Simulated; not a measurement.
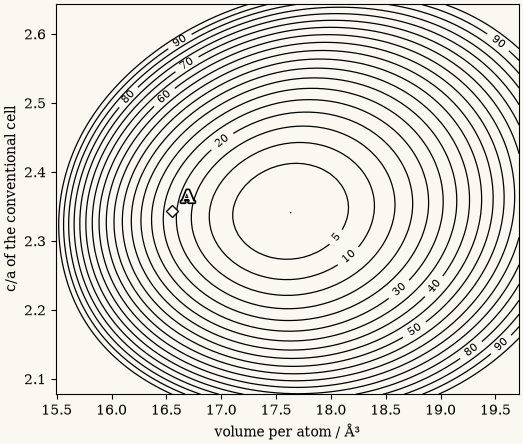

ZrGa₃ (I4/mmm, No. 139; 4 atoms in the cell). 
- The energy is mapped over volume and the cell's shape.
- Coordinates scanned: (1) volume per atom; (2) c/a of the conventional cell.
- Nothing is relaxed (symmetry fixes all fractional coordinates).
- The grid has 5 × 5 points.
- Points are written as (first, second).
- All energies are given in meV/atom relative to the lowest grid point.
- These are results of an electronic-structure code, DFT PBE, scalar-relativistic, plane waves, PAW, not measurements. Settings: cutoff 420 eV, k-mesh 16×16×16, gaussian smearing 0.15 eV, no spin polarisation.

In the figure: contour lines labelled in meV/atom (none above 95), the point A. Between grid points the surface is interpolated.

### Is A at rest? If not, where is it pushed?

A, at (16.55 Å³, 2.344), is not a stationary point. The computed force is 44 meV/atom for each Å³ towards larger values of volume per atom and 29 meV/atom for each unit towards smaller values of c/a of the conventional cell.

Time and hardware: the run behind this (4 atoms in its input) took 17 min (wall time) on 2 threads of Arm Neoverse N1. The command was `dft run input.yaml --threads 2 --pin off --max-ram 4096MiB --backend cpu --events-out ev --progress --plain --runs-dir out`. The host was shared with other jobs. The program was a development build.
